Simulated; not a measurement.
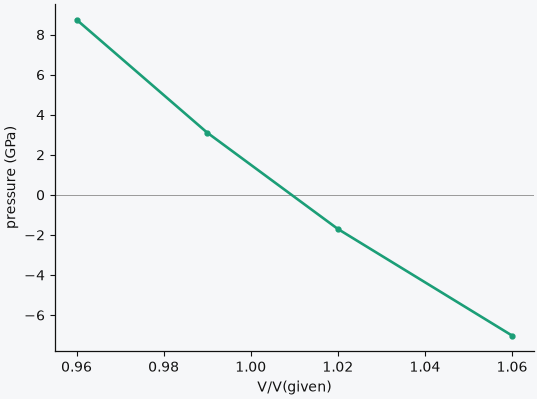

The figure shows the pressure against V/V(given).

How it was computed, with an electronic-structure code: periodic Kohn-Sham DFT of a crystal at fixed atoms, scaled to the stated factor times the given cell; pressure positive in compression, energy less spherical unpolarised free atoms. Level: LDA.

**For which of these solids was it computed?**
A. MoS₂, R3m (No. 160), 17.7 Å³/atom
B. LaMg₃, Fm-3m (No. 225), 26.3 Å³/atom
C. PIr₂, Fm-3m (No. 225), 14.1 Å³/atom

A, MoS₂: pressure from −7.0 GPa to 8.7 GPa. The others give: LaMg₃, pressure from −3.547 GPa to −0.096 GPa; PIr₂, pressure from −15.3 GPa to 16.3 GPa.

For LaMg₃, limits of the calculation: no spin-orbit coupling on heavy atoms; the volumes run don't bracket the minimum of the energy, so any equilibrium value is extrapolated.

For MoS₂, limits of the calculation: PAW files made with PBE; field gradient without spin-orbit coupling on heavy atoms; the atomic fractions, and in a volume scan the shape, are frozen while scaling, which makes layered, chain and framework solids too stiff.

For PIr₂, limits of the calculation: PAW files made with PBE; no spin-orbit coupling on heavy atoms.

Time and hardware: 14 timed runs behind this (inputs of 3 to 4 atoms) needed 3.5 to 29 s of wall time each (median 15 s), on one thread of various AMD EPYC, Arm Neoverse and Intel Xeon processors. The hosts were shared, so the times are rough. The program was a development build.
